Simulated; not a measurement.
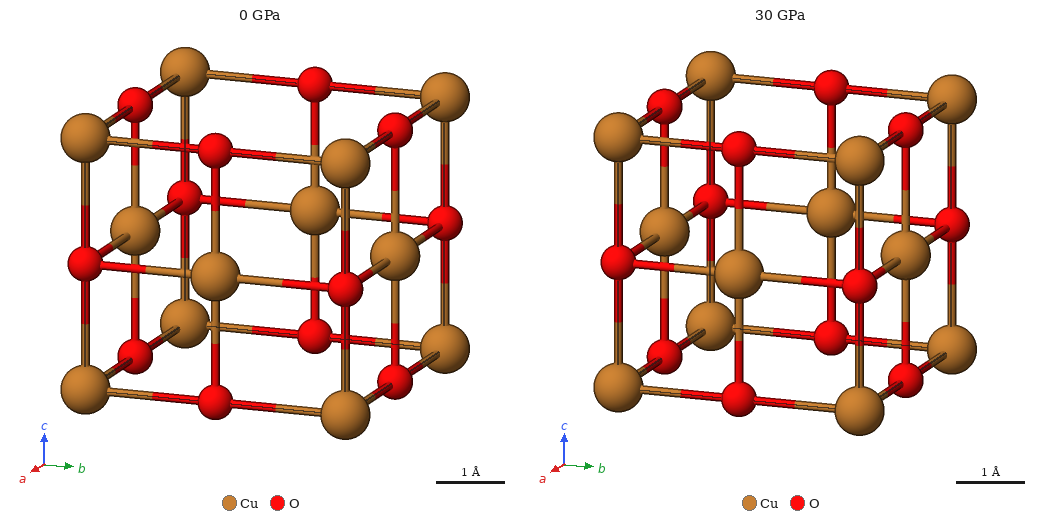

CuO, space group P4/mmm (No. 123), relaxed (cell and atoms) under a series of hydrostatic pressures; the conventional cell is drawn at the lowest and the highest, to one scale (sticks follow a distance rule). The start was a structure listed in the Materials Project. Other forms of this composition are known.

Alike in all runs: unnamed code; functional PBEsol; potentials built-in PAW; cutoff 420 eV; k mesh 7 × 7 × 7 on the run's cell of 6 atoms; occupations fermi-dirac, width 0.05 eV; no spin polarisation; no spin-orbit coupling.

| pressure (GPa) | volume (Å³/atom) | a (Å) | c (Å) |
| --- | --- | --- | --- |
| 0.0 | 10.814 | 4.111 | 3.840 |
| 2.0 | 10.639 | 4.075 | 3.844 |
| 5.0 | 10.415 | 4.031 | 3.846 |
| 10.0 | ? | ? | ? |
| 20.0 | 9.624 | 3.881 | 3.834 |
| 30.0 | 9.254 | 3.813 | 3.818 |

What equation of state do the given rows imply, and what volume does it predict for the missing row?

Answer. The fit gives V0 = 10.81 Å³/atom, B0 = 121 GPa and B0′ = 6.1, which puts the volume at 10.0 GPa at 10.10 Å³/atom. The run gave volume 10.104 Å³/atom; a 3.971 Å; c 3.845 Å.

Which axis yields most up to 30 GPa?

Answer. The a axis: a −7.2 %, c −0.6 %, against −14.4 % in volume.

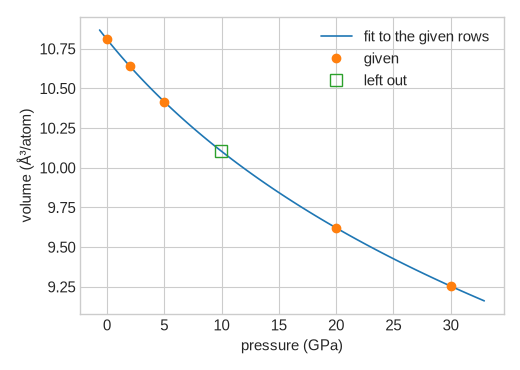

Volume against pressure, with the fit. The structure was kept in its own symmetry, so a change to another phase within this range wouldn't be seen.

Caveat: the plane-wave basis is chosen anew once the cell has moved, so the energies of steps on either side of that aren't comparable; the pressure holds a Pulay correction of +0.7 GPa for the finite cutoff; an odd number of electrons without spin polarisation forces a metal, and a magnetic or distorted state may lie lower; the run has no spin polarisation, which matters if the crystal is magnetic.

Time and hardware: 6 timed runs behind this (PBEsol cell relaxation; inputs of 6 atoms) took 17 to 21 s of wall time each (median 19 s), on 2 threads of Intel Xeon 6975P-C (Granite Rapids). Launch command: `dft run input.yaml --threads 2 --pin off --max-ram 5632MiB --backend cpu --events-out ev --progress --plain --runs-dir out`. The hosts were shared, so the times are rough. The program was a development build.
